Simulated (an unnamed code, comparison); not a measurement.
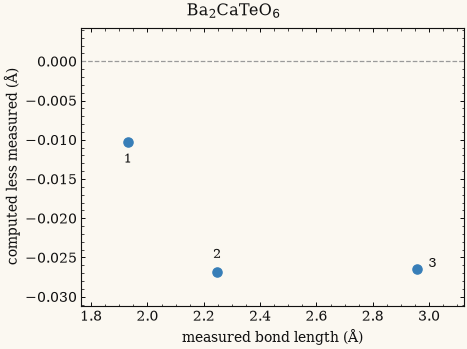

Figure. Comparison of calculated and measured values of the bond length for Ba₂CaTeO₆, space group Fm-3m (No. 225). The deviations are plotted against the measured values. Points: 1 = Te-O no.1; 2 = Ca-O no.2; 3 = Ba-O no.4.

The measurement: single-crystal X-ray diffraction; bulk crystal.

The mean deviation, computed less measured, is −0.021 Å and the mean absolute deviation 0.021 Å; every computed value is too low. The values, computed (measured): Te-O no.1 1.920 (1.930); Ca-O no.2 2.220 (2.247); Ba-O no.4 2.931 (2.958).

Calculation (unnamed code): density functional and related methods for the ideal system with static nuclei, beside a published experiment.

measurement temperature 293 K; method LDA; wave cutoff 420 eV; k mesh 6x6x6.

Notes kept with the whole set of runs made for this paper; some concern runs or levels that aren't shown here:
- Cells, moduli and phonons were computed without spin-orbit coupling.
- Plain PBE (with or without D3, U or spin-orbit coupling) is not among the levels shown.
- r2SCAN is not among the levels shown.

Run times: 5 of the runs behind this (unnamed code; inputs of 10 atoms) took 1 to 18 s of wall time each (median 6.6 s), on 4 threads of AMD EPYC 7R43 (Zen 3) or Intel Xeon Platinum 8488C (Sapphire Rapids). The hosts were shared, and the unnamed code was a development build.
